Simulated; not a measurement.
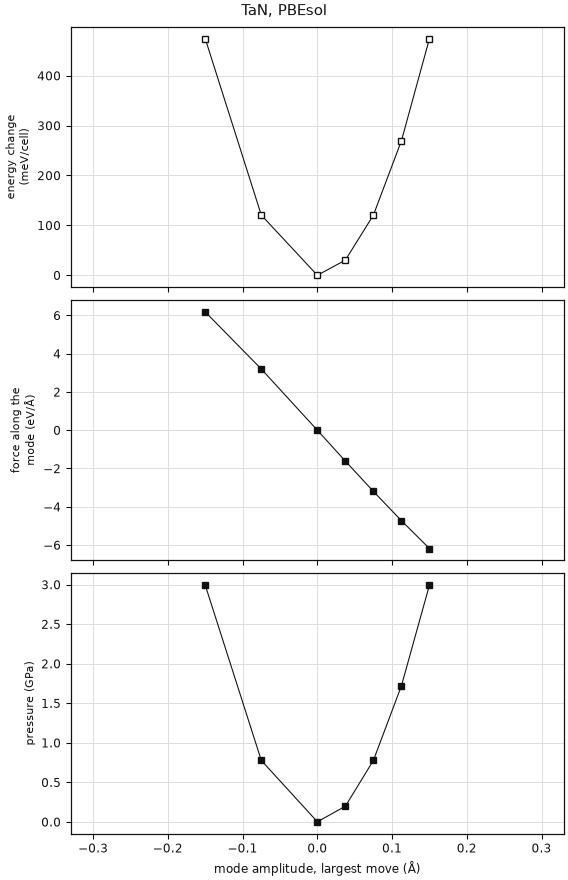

The figure shows the energy change, force along the mode and pressure against mode amplitude for TaN, space group P-6m2 (No. 187).

Starting cell:
```
CELL_PARAMETERS angstrom
0.00000 0.00000 2.87073
2.92399 0.00000 0.00000
0.00000 5.06450 0.00000
ATOMIC_POSITIONS crystal
Ta 0.50000 0.00000 0.33333
Ta 0.50000 0.50000 0.83333
N 0.00000 0.50000 0.50000
N 0.00000 0.00000 0.00000
```

Displacement pattern for amplitude 1 (x, y, z for each atom, in the order of the cell):
```
atom      x     y     z
 Ta1   1.00  0.00  0.00
 Ta2  -1.00  0.00  0.00
  N3   0.43  0.00  0.00
  N4  -0.43  0.00  0.00
```

Computed with an electronic-structure code: a normal mode of the cell frozen into a crystal at growing amplitude, by plane-wave density functional theory with PAW datasets, free energies less that of the undisturbed cell, pressure positive in compression; scalar-relativistic. Level: PBEsol, no spin polarisation.

wave cutoff 420 eV; k mesh 20×20×12; occupations Gaussian; smearing width 0.15 eV; k shift (0, 0, 0) (mesh steps); start relaxed.

The points at mode amplitude −0.225, −0.075, 0.15 and 0.3 follow from computed ones by symmetry.

The points at mode amplitude −0.3000 Å, −0.2250 Å, 0.1875 Å, 0.2250 Å, 0.2625 Å and 0.3000 Å are left out of the plot. What values does the calculation give there?

```csv
"mode amplitude, largest move (Å)",energy change (meV/cell),force along the mode (eV/Å),pressure (GPa)
-0.3000,1761.9,10.4,10.3
-0.2250,1036.8,8.7,6.3
0.1875,731.6,-7.5,4.5
0.2250,1036.8,-8.7,6.3
0.2625,1383.5,-9.7,8.3
0.3000,1761.9,-10.4,10.3
```

Time and hardware: 9 of the runs behind this (PBEsol single point; inputs of 4 atoms) took 20 to 28 s of wall time each (median 21 s), on 2 threads of AMD EPYC 7R43 (Zen 3). Launch command: `dft run input.yaml --threads 2 --pin off --max-ram 5120MiB --backend cpu --events-out ev --progress --plain --runs-dir out`. The hosts were shared with other jobs. The program was a development build.
